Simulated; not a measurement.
**Band-structure calculation, with input and output: Ta2O5 (part 2 of 2)**

Ta2O5 (Pbam, 14 atoms in the cell); DFT r2SCAN, scalar-relativistic, plane waves, PAW, no spin polarisation; cutoff 500 eV, 6×8×4 k-mesh, Gaussian smearing of 0.02 eV. The structure derives from a Materials Project entry.

Output, continued
```
  k-point 2: bands = ["-61.2317", "-61.2316", "-61.2258", "-61.2258", "-27.2369", "-27.2369", "-27.1808", "-27.1808", "-27.1396", "-27.1396", "-26.9916", "-26.9916", "-26.9834", "-26.9834", "-26.9694", "-26.9694", "-10.6897", "-10.6896", "-9.8738", "-9.8738", "-9.8537", "-9.8536", "-9.7064", "-9.7063", "-9.4382", "-9.4382", "2.5685", "2.5685", "3.0497", "3.0498", "3.3776", "3.3776", "5.0244", "5.0246", "5.0316", "5.0318", "5.1716", "5.1718", "5.4144", "5.4146", "5.7132", "5.7134", "6.4443", "6.4443", "6.5033", "6.5034", "6.6554", "6.6554", "6.8072", "6.8073", "7.0241", "7.0242", "7.5604", "7.5604", "7.6601", "7.6602", "11.5330", "11.5331", "12.6153", "12.6155", "13.0638", "13.0641", "13.1703", "13.1704", "13.3298", "13.3298", "13.8131", "13.8132", "16.5563", "16.5564", "16.7131", "16.7132", "17.0638", "17.0641", "17.6397", "17.6398", "18.0610", "18.0611", "20.4336", "20.4337", "21.4393", "21.4394", "22.1729", "22.1731", "23.7274", "23.7277", "24.2098", "24.2099", "25.0097", "25.0098", "25.2030"]
  k-point 69: bands = ["-61.2299", "-61.2298", "-61.2252", "-61.2252", "-27.2297", "-27.2296", "-27.1826", "-27.1826", "-27.1426", "-27.1426", "-27.1346", "-27.1346", "-27.1097", "-27.1097", "-26.9997", "-26.9996", "-10.1566", "-10.1566", "-9.9931", "-9.9931", "-9.5671", "-9.5671", "-8.4343", "-8.4342", "-8.3904", "-8.3904", "2.5509", "2.5510", "2.6606", "2.6607", "2.8109", "2.8110", "3.1174", "3.1174", "3.6634", "3.6634", "3.7009", "3.7010", "4.0720", "4.0721", "4.3470", "4.3471", "5.3639", "5.3640", "5.7464", "5.7465", "5.8112", "5.8115", "7.0275", "7.0276", "7.0892", "7.0892", "7.8131", "7.8133", "8.0494", "8.0495", "12.1750", "12.1751", "13.4736", "13.4739", "13.7317", "13.7320", "14.5740", "14.5742", "14.6298", "14.6300", "15.3064", "15.3065", "15.6235", "15.6238", "17.9264", "17.9265", "19.0675", "19.0678", "19.5140", "19.5143", "19.5768", "19.5771", "19.8896", "19.8897", "21.7469", "21.7470", "22.0866", "22.0867", "22.9306", "22.9311", "23.9714", "23.9716", "25.1605", "25.1610", "25.6559"]
--- Löwdin populations: 14 sites ---
  site symbol       q [e]
     0     Ta     11.1292
     1     Ta     11.1292
     2     Ta     11.1292
     3     Ta     11.1292
     4      O      6.6827
     5      O      6.6827
     6      O      6.6827
     7      O      6.6827
     8      O      6.6747
     9      O      6.7215
    10      O      6.6747
    11      O      6.7215
    12      O      6.7215
    13      O      6.7215
  spilling = 0.004617 (of n_electrons = 112.000000)
```

File populations.tsv
```
# site	symbol	l	j	q
# orbitals = lowdin
# n_electrons = 112.000000
# spilling = 0.004617
0	Ta	0_5S	-	1.970301
0	Ta	0_6S	-	0.443848
0	Ta	1_5P	-	5.978516
0	Ta	2_5D	-	2.736512
1	Ta	0_5S	-	1.970300
1	Ta	0_6S	-	0.443850
1	Ta	1_5P	-	5.978517
1	Ta	2_5D	-	2.736510
2	Ta	0_5S	-	1.970301
2	Ta	0_6S	-	0.443845
2	Ta	1_5P	-	5.978515
2	Ta	2_5D	-	2.736510
3	Ta	0_5S	-	1.970301
3	Ta	0_6S	-	0.443846
3	Ta	1_5P	-	5.978516
3	Ta	2_5D	-	2.736509
4	O	0_2S	-	1.735381
4	O	1_2P	-	4.947345
5	O	0_2S	-	1.735373
5	O	1_2P	-	4.947345
6	O	0_2S	-	1.735377
6	O	1_2P	-	4.947343
7	O	0_2S	-	1.735378
7	O	1_2P	-	4.947341
8	O	0_2S	-	1.722323
8	O	1_2P	-	4.952337
9	O	0_2S	-	1.719607
9	O	1_2P	-	5.001901
10	O	0_2S	-	1.722326
10	O	1_2P	-	4.952342
11	O	0_2S	-	1.719603
11	O	1_2P	-	5.001905
12	O	0_2S	-	1.719600
12	O	1_2P	-	5.001888
13	O	0_2S	-	1.719602
13	O	1_2P	-	5.001902
```

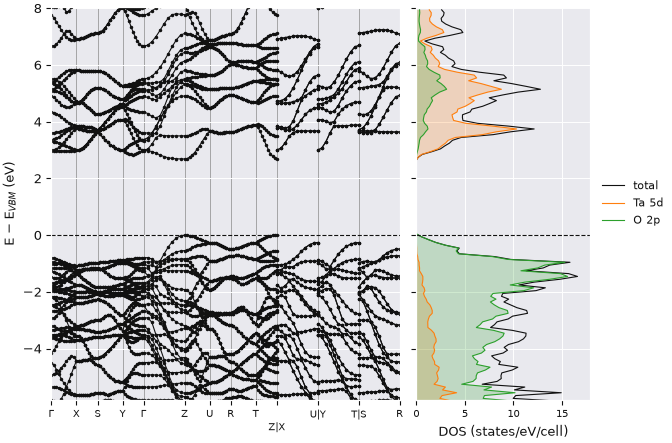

**Figure 1.** Band structure along Γ–X–S–Y–Γ–Z–U–R–T–Z|X–U|Y–T|S–R and density of states (projected on Löwdin-orthogonalised atomic shells), with energies from the valence-band top. There is a gap of 2.69 eV on this path, direct, at Z.

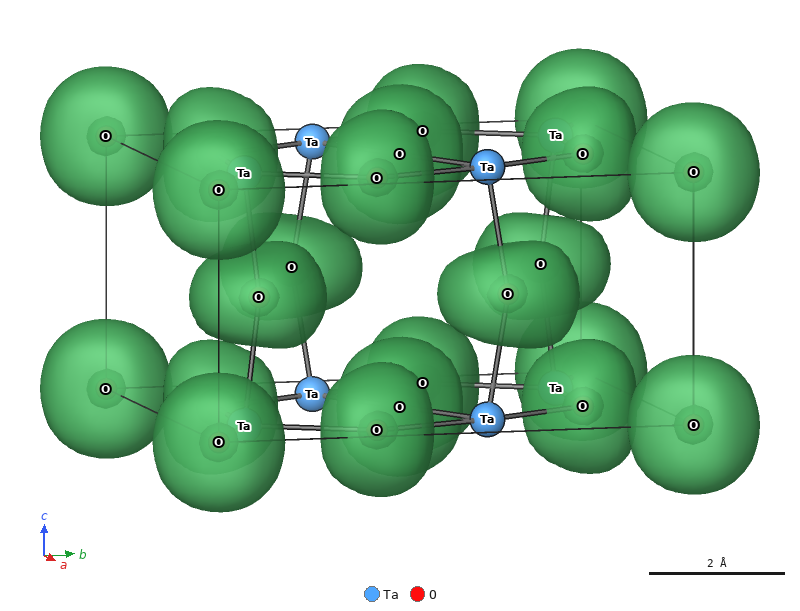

**Figure 2.** Isosurface of the ELF at 0.6 (green), seen slightly off an axis. Core shells and regions of very low density are left out. Sticks mark near contacts. The outline is the cell set on symmetry axes. Profiles from the grid: Ta–O (1.92 Å): the ELF peaks at about 0.80 in the valence shell of O, 0.6 Å from its nucleus, and drops to about 0.25 between the two atoms. Ta–O (2.03 Å): the ELF peaks at about 0.85 in the valence shell of O, 0.6 Å from its nucleus, and drops to about 0.20 between the two atoms. The fields are those of the smooth PAW valence density.

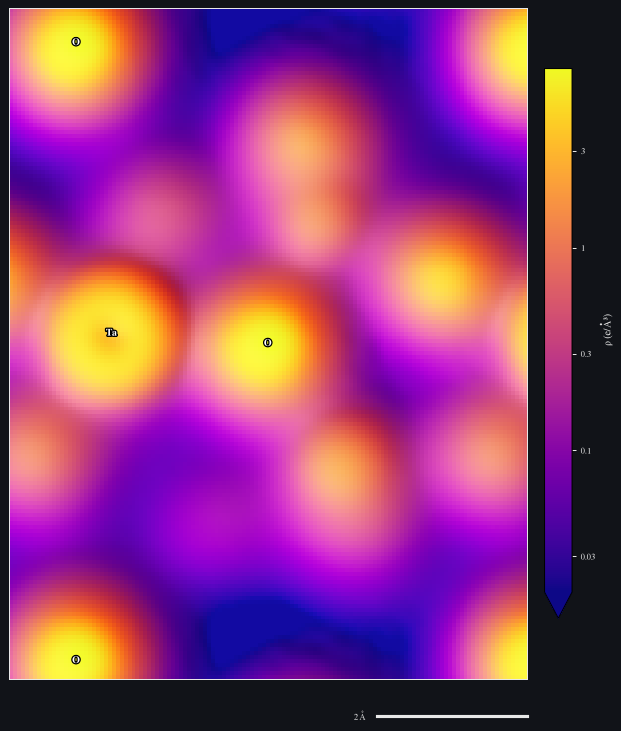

**Figure 3.** Valence charge density (pseudo) on the (011) plane of the conventional cell. Ta–O (2.09 Å): ρ at the midpoint is about 0.68 e/Å³. Away from the nuclei the density in this plane falls to 0.01 e/Å³ at its lowest.

This output came from the following input.

Input
```yaml
crystal:
  lattice:
    - [6.2110197582, 0.0, 8.9326e-06]
    - [0.0, 3.7875439087, 0.0]
    - [-0.00012177, 0.0, 7.3274071474]
  atoms:
    - { symbol: Ta, position: [-0.0201751192, 0.0, -0.0112895027] }
    - { symbol: Ta, position: [0.0308906669, 0.0, 0.4887166908] }
    - { symbol: Ta, position: [0.5308903017, 0.0, 0.2267239705] }
    - { symbol: Ta, position: [0.479827207, 0.0, 0.7267223788] }
    - { symbol: O, position: [-0.0462728886, 0.5, -0.049014606] }
    - { symbol: O, position: [0.0569820891, 0.5, 0.4510099315] }
    - { symbol: O, position: [0.5569924393, 0.5, 0.2644370594] }
    - { symbol: O, position: [0.4537181752, 0.5, 0.7644339637] }
    - { symbol: O, position: [0.2553648726, 0.0, 0.1077097162] }
    - { symbol: O, position: [0.8658308526, 0.0, 0.247823765] }
    - { symbol: O, position: [0.7553510991, 0.0, 0.6077067482] }
    - { symbol: O, position: [0.3658235976, 0.0, 0.4675942781] }
    - { symbol: O, position: [0.1448884458, 0.0, 0.747830884] }
    - { symbol: O, position: [0.6448892607, 0.0, 0.9675957226] }
basis:
  ecutwfc: 500
kpoints:
  mp_grid: { grid: [6, 8, 4] }
  band_path:
    path:
      - [[0.0, 0.0, 0.0], [-0.5, 0.0, 8.95e-06], [-0.5, 0.0, -0.49999105], [0.0, 0.0, -0.5], [0.0, 0.0, 0.0], [0.0, -0.5, 0.0], [-0.5, -0.5, 8.95e-06], [-0.5, -0.5, -0.49999105], [0.0, -0.5, -0.5], [0.0, -0.5, 0.0]]
      - [[-0.5, 0.0, 8.95e-06], [-0.5, -0.5, 8.95e-06]]
      - [[0.0, 0.0, -0.5], [0.0, -0.5, -0.5]]
      - [[-0.5, 0.0, -0.49999105], [-0.5, -0.5, -0.49999105]]
    npoints: 10
hamiltonian:
  xc: r2scan
scf:
  occupations: { method: gaussian, width: 0.02 }
  n_extra_bands: 35
output:
  forces: true
  stress: true
  eigenvalues: true
  populations: true
  dos: { projected: true, de: 0.02, nscf_kmesh: { grid: [9, 12, 6] } }
  bader: false
  write_density: true
  write_potential: true
  elf: true
  volumetric_format: npy
```

Launched with:
```bash
dft run input.yaml --threads 4 --pin off --max-ram 10240MiB --backend cpu --events-out ev --progress --plain --runs-dir out
```

Summary

| quantity | value |
| --- | --- |
| outcome | converged |
| space group (tolerance 0.01 Å) | Pbam (55) |
| electrons treated | 112 |
| free energy | −45480.0674 eV |
| Fermi energy | 9.882 eV |
| gap on the k-point mesh | 2.69 eV |
| gap on the band path | 2.69 eV |
| pressure | 0.01 GPa |
| largest force (length of the vector) | 0.002 eV/Å |
| hardware | 4 threads of Intel Xeon @ 2.50GHz (Skylake/Cascade Lake), 189 GiB of memory available, shared host |
| wall time | 6.6 min (CPU time 26 min) |
| peak memory | 2.7 GiB |

Notes

Spin–orbit coupling is left out, which matters for Ta.
